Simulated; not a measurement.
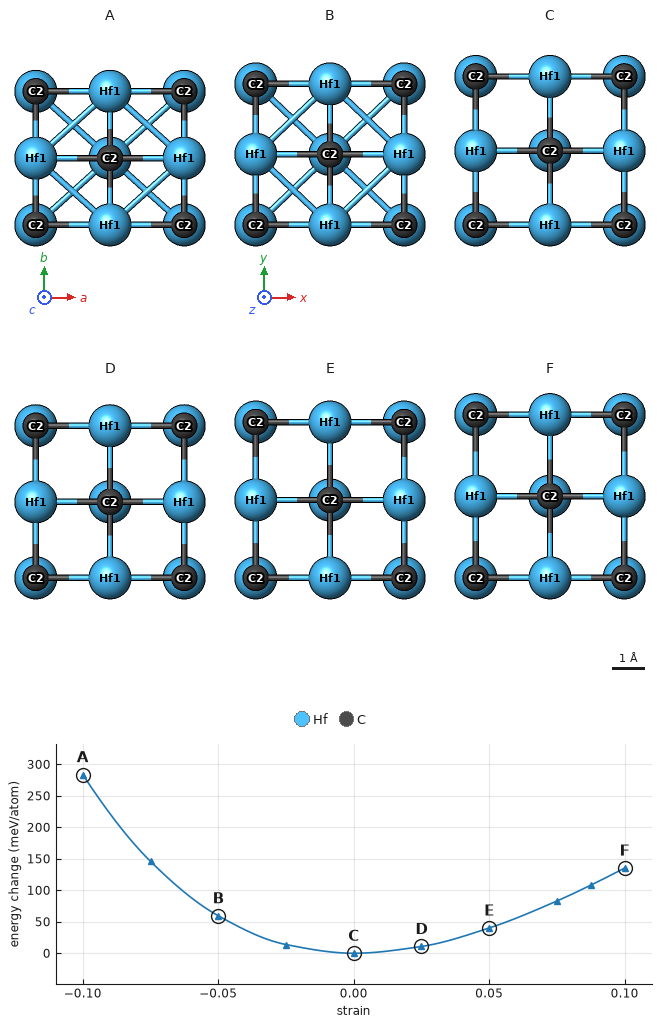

A crystal of HfC (Fm-3m): the cell is strained along y alone, with the atoms kept at their fractional coordinates. x, y and z are the Cartesian axes of the input. The lettered frames are marked on the plot. Style: ball-and-stick. Shown: the conventional cell (4 times the calculation's cell), along the c axis. Lengths and directions refer to the drawn axes.

All numbers below come from an electronic-structure code, DFT PBE, scalar-relativistic, plane waves, PAW. Set-up: plane-wave cutoff 420 eV; k-point mesh 18 × 18 × 18; occupations gaussian; smearing width 0.15 eV; no spin polarisation. Energies (free energies at the smearing named) are counted from the cell as listed in its source, which wasn't relaxed.

> Describe the profile.

Of the computed points the lowest is at the strain 0.00, 0.0 meV/atom. At the ends of the scan the energy is 283.7 meV/atom (−0.10) and 135.3 meV/atom (0.10). The distortion takes the space group from Fm-3m to I4/mmm. At the strain −0.10 the cell of the drawing goes b 4.650 → 4.185 Å.

Cost: 10 of the runs behind this (PBE single point; inputs of 2 atoms) took 5.9 to 13 s of wall time each (median 11 s), on one thread of Arm Neoverse V1 or Arm Neoverse V2. The hosts were shared, so the times are rough. The program was a development build.
